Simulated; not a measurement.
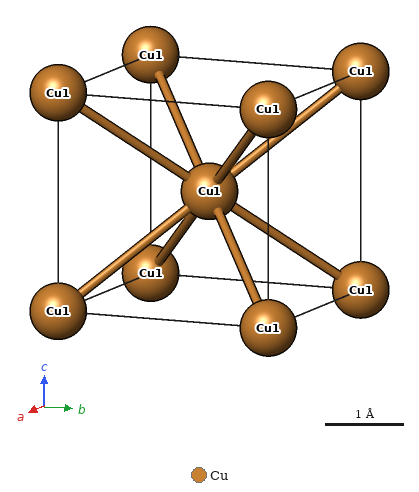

**Figure 1.** The input geometry of run A (ball-and-stick view of the cell 2 times as large as that of the calculation, set on its symmetry axes, seen slightly off an axis; atoms are numbered from 1 in the order of the input). Near neighbours in the crystal (not all of them lie inside the picture): Cu has 8 Cu at 2.53 Å.

## Two runs on Cu

System: Cu (I4/mmm, 1 atom in the cell).
Method of run A: DFT PBE, scalar-relativistic, plane waves, PAW, no spin polarisation.

The structure derives from a Materials Project entry. Text and figures count atoms from 1; the logs count them from 0 in places.

**The input, run A**
```yaml
crystal:
  lattice:
    - [-1.473899944, 1.473899944, 1.4263909878]
    - [1.473899944, -1.473899944, 1.4263909878]
    - [1.473899944, 1.473899944, -1.4263909878]
  atoms:
    - { symbol: Cu, position: [0.0, 0.0, 0.0] }
basis:
  ecutwfc: 420
kpoints:
  mp_grid: { grid: [20, 20, 20] }
hamiltonian:
  xc: pbe
scf:
  occupations: { method: gaussian, width: 0.1 }
output:
  forces: true
  stress: true
  eigenvalues: true
```

Command:
```bash
dft run input.yaml --threads 1 --pin off --max-ram 1331MiB --backend cpu --events-out ev --progress --plain --runs-dir out
```

Hardware: 1 thread of an x86-64 CPU, shared host.

**Output, shortened to warnings, some set-up lines, iterations and results (run A)**
```
Basis set: ecut = 420 eV, 225 PW (Γ), exchange–correlation on 36×36×36 points (8 copies of the dense FFT grid, shifted against one another)
Symmetry: 16 space group operations
k-points: 641 of 8000
Initial density: superposition of atomic densities (neutral atoms: chi_scale 0, normalization atom), corrected by the library's trained network
[...]
SCF iter   1: F=—  HF=-6625.131338 eV  |F-HF|=—  |Δ(HF+E_count)|=         —  Δρ=1.09e-3  dr2=5.08e-5  ethr=1.77e-3  ⟨swp⟩=5.4  Hψ=44795  notcnv=0
SCF iter   2: F=—  HF=-6625.131444 eV  |F-HF|=—  |Δ(HF+E_count)|=   1.06e-4  Δρ=3.98e-4  dr2=3.84e-6  ethr=2.67e-7  ⟨swp⟩=2.3  Hψ=20619  notcnv=0
SCF iter   3: F=—  HF=-6625.131455 eV  |F-HF|=—  |Δ(HF+E_count)|=   1.04e-5  Δρ=2.06e-4  dr2=1.06e-6  ethr=2.02e-8  ⟨swp⟩=2.0  Hψ=12228  notcnv=0
SCF iter   4: F=-6625.131458 eV  HF=-6625.131458 eV  |F-HF|=2.68e-10  |Δ(HF+E_count)|=   3.68e-6  Δρ=6.43e-6  dr2=1.60e-9  ethr=5.56e-9  ⟨swp⟩=2.0  Hψ=12241  notcnv=0
SCF iter   5: F=-6625.131458 eV  HF=-6625.131458 eV  |F-HF|=2.46e-10  |Δ(HF+E_count)|=  1.37e-10  Δρ=2.10e-6  dr2=1.61e-10  ethr=8.40e-12  ⟨swp⟩=2.3  Hψ=14834  notcnv=0
SCF iter   6: F=-6625.131458 eV  HF=-6625.131458 eV  |F-HF|=9.09e-13  |Δ(HF+E_count)|=  2.85e-10  Δρ=1.68e-7  dr2=1.13e-12  ethr=1.00e-12  ⟨swp⟩=1.9  Hψ=26015  notcnv=0
SCF 1 converged in 6 iterations: F = -6625.131458 eV  dr2 = 1.13e-12
SCF converged after 6 iterations
Free energy (F): -6625.131458 eV
Harris-Foulkes:  -6625.131458 eV  (|F-HF|=9.09e-13)
Internal energy: -6625.128739 eV  (E = F + TS)
E sigma→0 (E₀):  -6625.130099 eV
Entropy (-TS):   -0.002719 eV (-2.719 meV/atom)
Fermi energy:    15.757736 eV
--- Per-component energies (eV) ---
  E_band       = -376.221245
  E_kinetic    = 299.373848
  E_local      = -4138.732657  (includes V_loc(G=0)·N_el)
  E_nonlocal   = 390.508081
  E_hartree    = 1820.388145
  E_xc         = -89.149238
  E_vxc        = -115.015344  (∫ρ·V_xc dr)
  E_paw        = -1663.568066  (= ΣΔE_a)
  E_vpaw       = -453.131715  (= ΣTr[D̂ρ^β])
  E_aug_tail   = 0.000306  (compensation charges beyond the density's cutoff)
  E_ewald      = -3243.949159
  E_smearing   = -0.002719  (= −TS)
  E_closure    = -0.000000  (closes the sum)
  Σ components = -6625.131458   (vs F -6625.131458, Δ=0.00e0)
--- Forces (eV/Å), atoms counted from 1 ---
  atom   1  Cu     0.00000000    -0.00000000     0.00000000
  max |Σ_I F_I| component: 9.86e-32 eV/Å
--- Stress (GPa, compression-positive) ---
       -3.760728       0.000000       0.000000
        0.000000      -3.760728       0.000000
        0.000000       0.000000      -4.735086
  P = ⅓ Tr σ = -4.0855 GPa (-40.855 kbar)
```

The input of run B differs as follows (lines with − go, lines with + come):
```diff
-    - [-1.473899944, 1.473899944, 1.4263909878]
-    - [1.473899944, -1.473899944, 1.4263909878]
-    - [1.473899944, 1.473899944, -1.4263909878]
+    - [-1.3917472923, 1.3917472923, 1.3273956883]
+    - [1.3917472923, -1.3917472923, 1.3273956883]
+    - [1.3917472923, 1.3917472923, -1.3273956883]
-  xc: pbe
+  xc: pbesol
```

Predict how the results change.

The total energies belong to different methods, so their difference says nothing on which is more stable or more accurate. The pressure goes from −4.09 to 21.05 GPa. The volume per atom goes from 12.39 to 10.28 Å³. The functional changes from PBE to PBEsol. The number of SCF iterations is the same. The plane waves at Γ go from 225 to 201.

**Output, shortened to warnings, some set-up lines, iterations and results (run B)**
```
Basis set: ecut = 420 eV, 201 PW (Γ), exchange–correlation on 32×32×32 points (8 copies of the dense FFT grid, shifted against one another)
Symmetry: 16 space group operations
k-points: 641 of 8000
Initial density: superposition of atomic densities (neutral atoms: chi_scale 0, normalization atom), corrected by the library's trained network
[...]
SCF iter   1: F=—  HF=-6588.675935 eV  |F-HF|=—  |Δ(HF+E_count)|=         —  Δρ=2.26e-2  dr2=2.62e-2  ethr=1.77e-3  ⟨swp⟩=5.3  Hψ=45588  notcnv=0
SCF iter   2: F=—  HF=-6588.679732 eV  |F-HF|=—  |Δ(HF+E_count)|=   3.80e-3  Δρ=2.44e-2  dr2=3.29e-2  ethr=1.38e-4  ⟨swp⟩=2.5  Hψ=20954  notcnv=0  defer=263
SCF iter   3: F=—  HF=-6588.669608 eV  |F-HF|=—  |Δ(HF+E_count)|=   1.01e-2  Δρ=1.80e-3  dr2=1.28e-4  ethr=1.38e-4  ⟨swp⟩=2.0  Hψ=14663  notcnv=0  defer=263
SCF iter   4: F=—  HF=-6588.669615 eV  |F-HF|=—  |Δ(HF+E_count)|=   7.05e-6  Δρ=5.32e-5  dr2=1.59e-7  ethr=6.76e-7  ⟨swp⟩=1.7  Hψ=12033  notcnv=0  defer=263
SCF iter   5: F=—  HF=-6588.669615 eV  |F-HF|=—  |Δ(HF+E_count)|=   2.94e-8  Δρ=2.05e-5  dr2=1.53e-8  ethr=8.37e-10  ⟨swp⟩=2.2  Hψ=14557  notcnv=0  defer=263
SCF iter   6: F=-6588.669615 eV  HF=-6588.669615 eV  |F-HF|=1.82e-11  |Δ(HF+E_count)|=   1.79e-9  Δρ=1.19e-6  dr2=6.21e-11  ethr=8.04e-11  ⟨swp⟩=3.9  Hψ=34325  notcnv=0
SCF 1 converged in 6 iterations: F = -6588.669615 eV  dr2 = 6.21e-11
SCF converged after 6 iterations
Free energy (F): -6588.669615 eV
Harris-Foulkes:  -6588.669615 eV  (|F-HF|=1.82e-11)
Internal energy: -6588.667684 eV  (E = F + TS)
E sigma→0 (E₀):  -6588.668650 eV
Entropy (-TS):   -0.001931 eV (-1.931 meV/atom)
Fermi energy:    19.814555 eV
--- Per-component energies (eV) ---
  E_band       = -308.412253
  E_kinetic    = 302.151979
  E_local      = -3791.173884  (includes V_loc(G=0)·N_el)
  E_nonlocal   = 390.482301
  E_hartree    = 1676.990832
  E_xc         = -90.370259
  E_vxc        = -117.180137  (∫ρ·V_xc dr)
  E_paw        = -1624.886223  (= ΣΔE_a)
  E_vpaw       = -446.674987  (= ΣTr[D̂ρ^β])
  E_aug_tail   = 0.000215  (compensation charges beyond the density's cutoff)
  E_ewald      = -3452.068847
  E_core_change = 0.206202  (= ΣΔE_core)
  E_smearing   = -0.001931  (= −TS)
  E_closure    = -0.000000  (closes the sum)
  Σ components = -6588.669615   (vs F -6588.669615, Δ=0.00e0)
--- Forces (eV/Å), atoms counted from 1 ---
  atom   1  Cu     0.00000000    -0.00000000    -0.00000000
  max |Σ_I F_I| component: 1.23e-32 eV/Å
--- Stress (GPa, compression-positive) ---
       20.994240       0.000000       0.000000
        0.000000      20.994240      -0.000000
        0.000000       0.000000      21.166746
  P = ⅓ Tr σ = 21.0517 GPa (210.517 kbar)
```

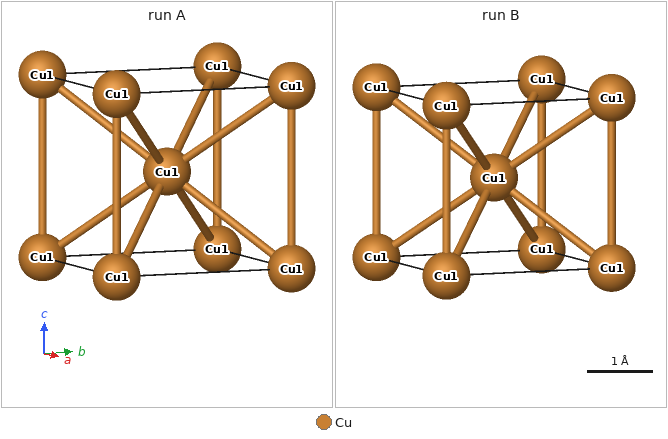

**Figure 2.** The two input geometries at one scale (ball-and-stick view of the cell 2 times as large as that of the calculation, set on its symmetry axes, seen slightly off an axis). The atoms keep their places relative to the cell (all moves are under 0.005 Å). The volume changes by −17.0 %, with a = b 2.948 → 2.783 Å (−5.6 %), c 2.853 → 2.655 Å (−6.9 %). Among the contacts that change: Cu1–Cu1 2.853 → 2.655 Å.

**The two runs side by side**

```csv
quantity,run A,run B
outcome,converged,converged
free energy per atom (eV),−6625.1315,−6588.6696
"energy per atom, smearing taken to zero (eV)",−6625.1301,−6588.6686
gap on the mesh (eV),0.00,0.00
pressure (GPa),−4.09,21.05
volume per atom (Å³),12.39,10.28
largest force (eV/Å),0.000,0.000
SCF iterations,6,6
irreducible k-points,641,641
plane waves at Γ,225,201
wall time (shared host),5.2 s,3.9 s
```

For run B: The cell is under a pressure of 21 GPa at this level, so it is not at its equilibrium volume.
